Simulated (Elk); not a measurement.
A structure file:

```
Cd Te
1.0
     6.25342    0.00000    0.00000
     0.00000    6.25342    0.00000
     0.00000    0.00000    6.25342
Cd Te
4 4
Direct
  0.00000 0.00000 0.00000
  0.00000 0.50000 0.50000
  0.50000 0.00000 0.50000
  0.50000 0.50000 0.00000
  0.50000 0.00000 0.00000
  0.50000 0.50000 0.50000
  0.00000 0.00000 0.50000
  0.00000 0.50000 0.00000
```

**Summarise the structure in words.**

Formula: CdTe. Its lattice is face-centred cubic, its space group Fm-3m (No. 225). Among the common structure types it is rock salt (NaCl type). In the cell are 4 Cd, 4 Te, which makes 4 formula units. Cd is coordinated by six Te in an octahedral arrangement at 3.13 Å. The coordination shell of Te holds six Cd in an octahedral arrangement at 3.13 Å. The bonds build a three-dimensional framework.

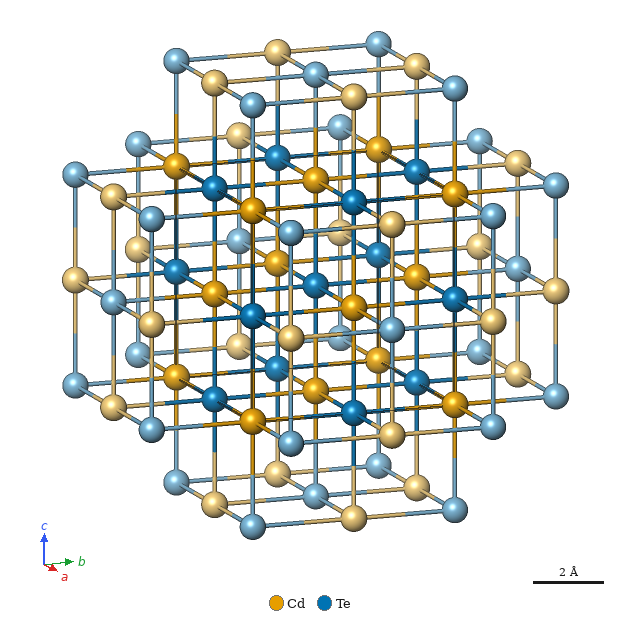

Ball-and-stick representation of a periodic structure, projected slightly off an axis. Atoms at the boundary of the conventional unit cell (the box) are drawn once for each face, edge or corner they touch. Atoms just outside the outline that bond to atoms inside are added, in fainter colours.

It goes back to a structure listed in the Materials Project. The cell was then strained or its atoms displaced on purpose. It was the input of a calculation with Elk.

The Elk run behind this (2 atoms in its input) needed 31 s of wall time on one thread of Intel Xeon 6975P-C (Granite Rapids). The command was `OMP_NUM_THREADS=1 elk`. The host was shared, so the time is rough.
